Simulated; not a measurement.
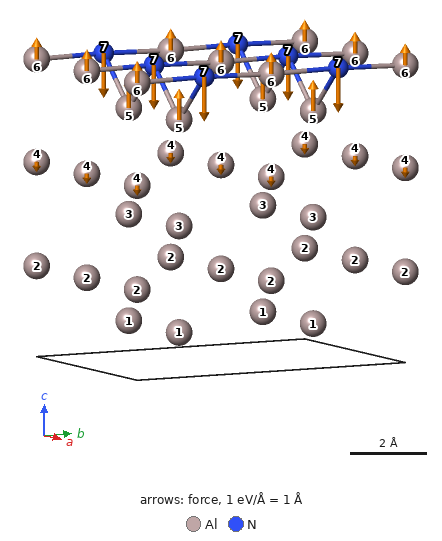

Starting geometry of a slab of composition Al6N (cut from the Fm-3m phase) with the computed forces as orange arrows. A ball-and-stick model of the 2 × 2 repeat of the cell, outlined in the plane, without the vacuum, seen from a free direction.

Case: N put at a bridge Al-Al site. The slab is the (1 1 0) face of Al with N on it. 3 atoms are held fixed.

Theory: DFT PBEsol, scalar-relativistic, plane waves, PAW. Settings: plane-wave cutoff 420 eV; k-point mesh 10 × 7 × 1; occupations gaussian; smearing width 0.1 eV; no spin polarisation; dipole correction; atoms relaxed in a fixed cell; force threshold 0.03 eV/Å; at most 70 steps.

Question: Is this structure relaxed? If not, where do the atoms go?

Answer: It isn't relaxed: the largest force vector, on N7, is 1.20 eV/Å. The final displacements follow the starting forces only in part (cosine between the two patterns 0.64). Al6 moves most: 0.35 Å along the normal (+c). Largest moves by element: Al 0.35 Å, N 0.15 Å. The cell stays as it was. Some distances before and after: Al5–N7 1.925 → 1.825 Å, Al6–N7 2.008 → 2.059 Å. Bond angles that change, for instance: N7–Al6–N7 177.7° → 154.5°, Al6–N7–Al6 177.7° → 154.5°, Al5–N7–Al6 89.2° → 98.0°. The energy falls by 0.192 eV per cell of the calculation in 5 geometry steps. The largest force component left free by the constraints goes from 1.2 to 0.008 eV/Å. Cost: 47 s on 1 thread of Intel(R) Xeon(R) 6975P-C (Granite Rapids) (shared host), peak memory 0.53 GiB.

Limits of the set-up: the cell has an odd number of electrons but was run without spin polarisation; the periodic images lie only 2.8 Å apart, so the values are limited by the cell's size.
